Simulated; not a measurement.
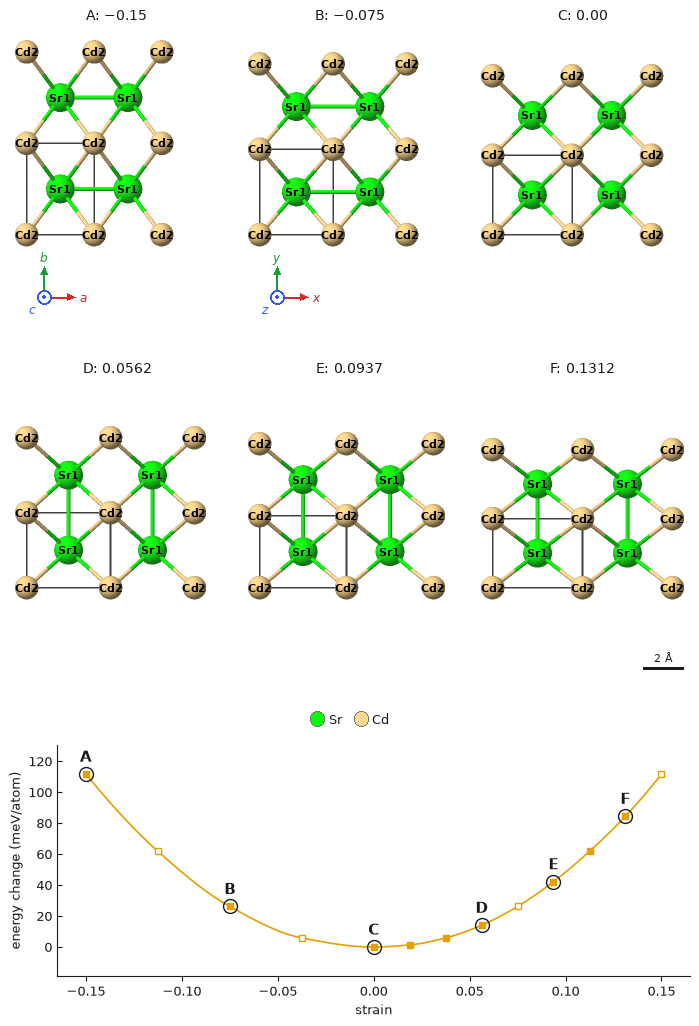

A scan of a crystal of SrCd (Pm-3m): the cell is strained along x and oppositely along y, with the atoms kept at their fractional coordinates. x, y and z are the Cartesian axes of the input. The lettered frames are marked on the plot. Hollow markers are points alike by symmetry, not computed again. Style: ball-and-stick. Shown: the cell of the calculation, repeated 2 × 2 × 2 with one cell outlined, along the c axis.

All numbers below come from DFT r2SCAN, scalar-relativistic, plane waves, PAW. Set-up: plane-wave cutoff 500 eV; k-point mesh 12 × 12 × 12; occupations gaussian; smearing width 0.15 eV; no spin polarisation. Energies (free energies at the smearing named) are counted from the cell as listed in its source, which wasn't relaxed.

Question: Describe the profile.

Answer: Of the computed points the lowest is at the strain 0.00, 0.0 meV/atom. At the ends of the scan the energy is 111.8 meV/atom (−0.15) and 111.8 meV/atom (0.15). The unrelaxed reference is under a pressure of 0.8 GPa. The distortion takes the space group from Pm-3m to Pmmm. At the strain −0.15 the cell of the drawing goes a 4.003 → 3.403 Å, b 4.003 → 4.603 Å.

Run times: 9 of the runs behind this (r2SCAN single point; inputs of 2 atoms) took 11 to 70 s of wall time each (median 57 s), on one thread of Arm Neoverse V1 or Arm Neoverse V2. Launch command: `dft run input.yaml --threads 1 --pin off --max-ram 2560MiB --backend cpu --events-out ev --progress --plain --runs-dir out`. The hosts were shared, so the times are rough. The program was a development build.
